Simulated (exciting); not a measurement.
## A series of single points on SnSb

System: SnSb (2 atoms in the cell).
Method: Kohn-Sham DFT of a periodic cell, PBE, all-electron LAPW+lo, shipped species files, no spin polarisation (exciting sodium).

The 7 runs differ only in the geometry, by an even scaling of the cell at fixed fractional positions. The structure derives from an entry of the Crystallography Open Database.

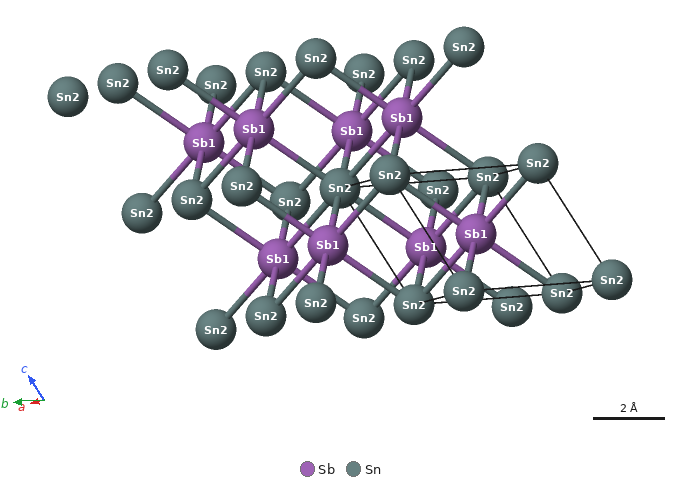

Figure 1. The structure of run 4 (ball-and-stick view of the reduced cell, repeated 2 × 2 × 2, seen at an oblique angle; atoms are numbered from 1 in the order of the input).

**Input of run 4**
```
<input>
  <title>SnSb</title>
  <structure speciespath="./" tshift="false">
    <crystal scale="1">
      <basevect>4.069363981539 2.349448390225 6.753403814767</basevect>
      <basevect>-4.069363981539 2.349448390225 6.753403814767</basevect>
      <basevect>0.000000000000 -4.698896780262 6.753403814767</basevect>
    </crystal>
    <species speciesfile="Sb.xml" rmt="2.3">
      <atom coord="0.500000000000 0.500000000000 0.500000000000"/>
    </species>
    <species speciesfile="Sn.xml" rmt="2.3">
      <atom coord="0.000000000000 0.000000000000 0.000000000000"/>
    </species>
  </structure>
  <groundstate do="fromscratch" ngridk="8 8 8" rgkmax="9" gmaxvr="14" lmaxapw="10" lmaxmat="10" lmaxvr="8" xctype="GGA_PBE" stype="Fermi Dirac" swidth="0.00183747" nempty="10" ValenceRelativity="iora*" epsengy="1e-05" epspot="1e-05" maxscl="60" tforce="true" outputlevel="normal"/>
  <properties>
    <chargedensityplot>
      <plot3d>
        <box grid="22 22 22">
          <origin coord="0 0 0"/>
          <point coord="1 0 0"/>
          <point coord="0 1 0"/>
          <point coord="0 0 1"/>
        </box>
      </plot3d>
    </chargedensityplot>
    <elfplot>
      <plot3d>
        <box grid="22 22 22">
          <origin coord="0 0 0"/>
          <point coord="1 0 0"/>
          <point coord="0 1 0"/>
          <point coord="0 0 1"/>
        </box>
      </plot3d>
    </elfplot>
    <exccplot>
      <plot3d>
        <box grid="22 22 22">
          <origin coord="0 0 0"/>
          <point coord="1 0 0"/>
          <point coord="0 1 0"/>
          <point coord="0 0 1"/>
        </box>
      </plot3d>
    </exccplot>
  </properties>
</input>
```

Command:
```bash
OMP_NUM_THREADS=1 exciting_smp
```

Run 5 has the same physical settings and fractional positions; its lattice vectors (Å) are:
```
   2.167676    1.251508    3.597415
  -2.167676    1.251508    3.597415
   0.000000   -2.503017    3.597415
```

**Results, with one run withheld**

| run | volume per atom (Å³) | free energy per atom, from the lowest run given (meV) |
| --- | --- | --- |
| 1 | 26.982 | 44.79 |
| 2 | 27.556 | 26.26 |
| 3 | 28.130 | 13.20 |
| 4 | 28.704 | 4.72 |
| 5 | 29.278 | ? |
| 6 | 29.852 | 0.00 |
| 7 | 30.426 | 2.98 |

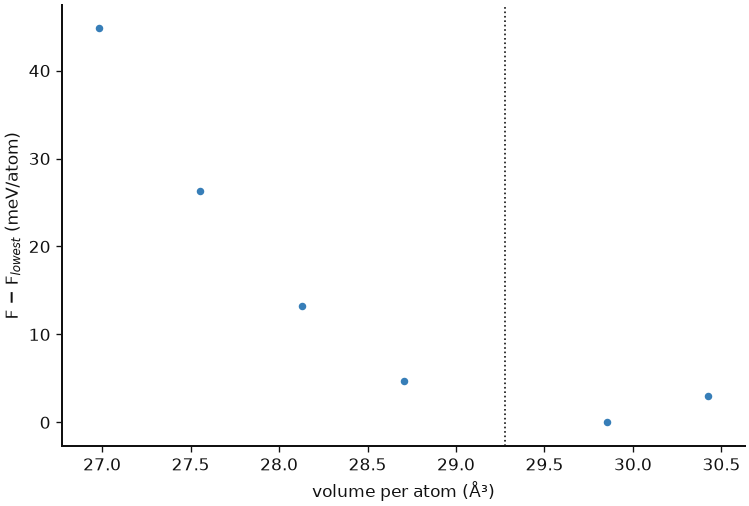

Figure 2. Free energy per atom of the runs given; the dotted line marks run 5.

Fit the runs given and predict run 5.

A cubic polynomial in V^(−2/3) (the Birch–Murnaghan form), fitted to the 6 runs given, misses them by at most 0.06 meV per atom. With x = V^(−2/3) − 0.10701 Å⁻², it reads F = 6.3237 + 5077.5 x + 9.9441e+05 x² + 3.3736e+06 x³ (meV per atom). At run 5 it gives 0.48 meV per atom, and the run itself gives 0.74. The fit has its minimum at 29.635 Å³ per atom, where V d²F/dV² gives 50.7 GPa. Cell shape and fractional positions are held, so this is the stiffness under even scaling; the relaxed bulk modulus wasn't computed.

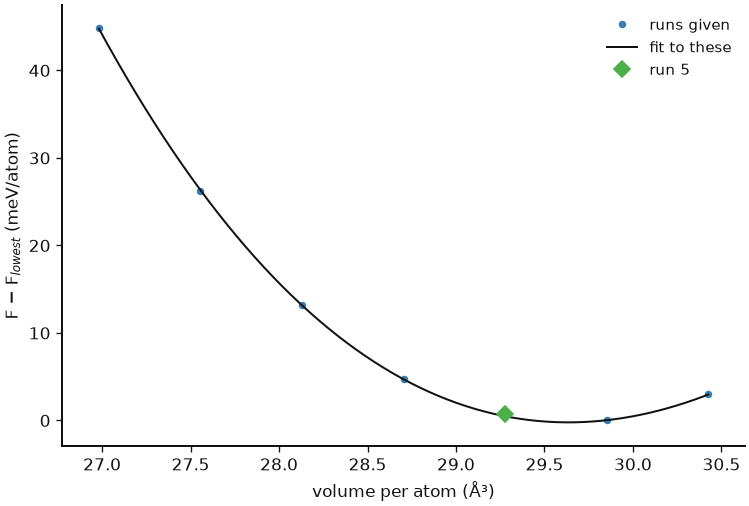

Figure 3. The fit and the withheld run.

**Some lines of the output (run 5)**
```
[...]
 Total energy                               :    -12662.72724412
 DOS at Fermi energy (states/Ha/cell)       :        17.31870757
 Absolute change in total energy   (target) :  0.224349E-05  ( 0.100000E-04)
 Total energy                               :    -12662.72723233
 DOS at Fermi energy (states/Ha/cell)       :        17.31870529
 Absolute change in total energy   (target) :  0.117874E-04  ( 0.100000E-04)
 Total energy                               :    -12662.72723262
 DOS at Fermi energy (states/Ha/cell)       :        17.31869943
 Absolute change in total energy   (target) :  0.285880E-06  ( 0.100000E-04)
 Total energy                               :    -12662.72724152
 DOS at Fermi energy (states/Ha/cell)       :        17.31870563
 Absolute change in total energy   (target) :  0.890882E-05  ( 0.100000E-04)
 Total energy                               :    -12662.72723764
 DOS at Fermi energy (states/Ha/cell)       :        17.31870360
```

Wall-clock times with 2 atoms in the input: PBE equation of state (6 runs), 2.8 to 5.6 min each; PBE single point, 5 min. They ran on one thread of Arm Neoverse V2. The times give a sense of scale, and aren't a controlled comparison. The hosts were shared with other jobs, which can slow a run.
